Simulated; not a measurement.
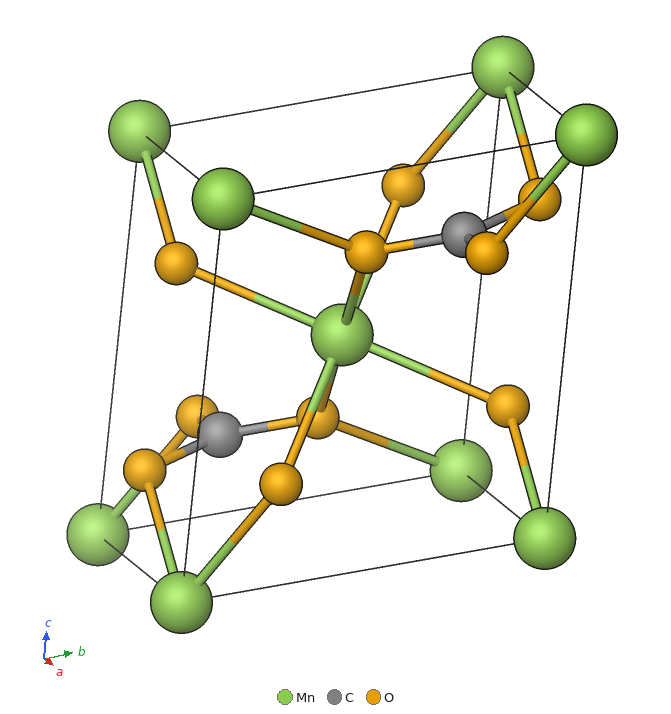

A ball-and-stick rendering, viewed slightly off an axis. The edges of the cell (the run's own, in a reduced setting) are marked.

```cif
data_structure
_symmetry_space_group_name_H-M 'P 1'
_symmetry_Int_Tables_number 1
_cell_length_a 4.7611
_cell_length_b 4.7611
_cell_length_c 5.8853
_cell_angle_alpha 66.140
_cell_angle_beta 66.140
_cell_angle_gamma 60.000
_cell_volume 102.16
loop_
_atom_site_label
_atom_site_type_symbol
_atom_site_fract_x
_atom_site_fract_y
_atom_site_fract_z
_atom_site_occupancy
Mn1 Mn 0.00000 0.00000 0.00000 1
Mn2 Mn 0.50000 0.50000 0.50000 1
C1 C 0.75000 0.75000 0.75000 1
C2 C 0.25000 0.25000 0.25000 1
O1 O 0.75000 0.48080 0.75000 1
O2 O 0.01920 0.75000 0.75000 1
O3 O 0.48080 0.01920 0.75000 1
O4 O 0.25000 0.51920 0.25000 1
O5 O 0.98080 0.25000 0.25000 1
O6 O 0.51920 0.98080 0.25000 1
```

Setup: unnamed code, DFT, PAW plane waves, PBE; a kinetic-energy cutoff of 420 eV, k-points about 0.32 Å⁻¹ apart, Fermi-Dirac smearing of 0.1 eV, collinear spins.

**Where do the moments sit, and how are they aligned?**

In the lowest state found: antiferromagnetic (within this cell). Site moments: 1 Mn +4.2 μB and 1 Mn −4.2 μB. The net spin moment of the whole cell is 0.0 μB.

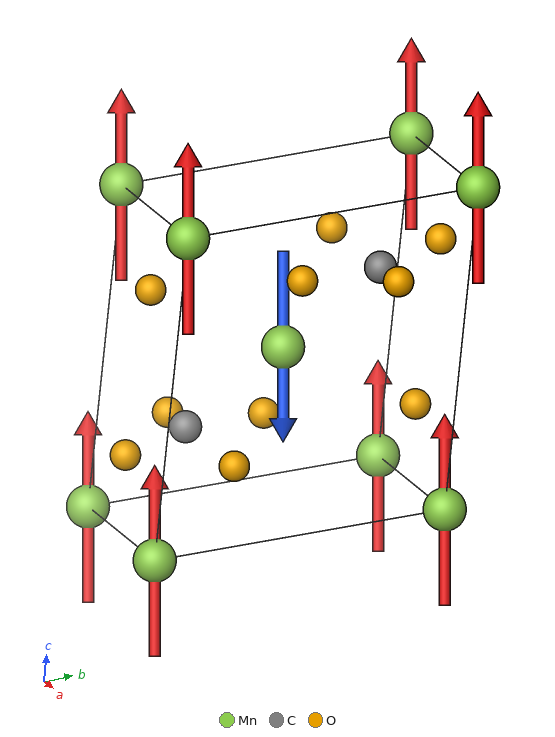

Arrows are the site magnetic moments above 0.25 μB (those induced on non-metal atoms are left out); longer means larger, and red and blue are up and down (without spin-orbit coupling the axis itself is arbitrary).

Where the cell comes from: a structure as deposited in the Crystallography Open Database, scaled to 99.0 % of the listed volume. No relaxation was applied. The program was used for an electronic-structure calculation on it.

At this level of theory the cell isn't at rest (compressed, at 6 GPa and force components up to 0.8 eV/Å), so its distances can differ from those at equilibrium, the more so the softer the solid, and its magnetic state may change on relaxation.

Timing: the run behind this (10 atoms in its input) took 2 min of wall time on 2 threads (processor not recorded). The program was a development build.
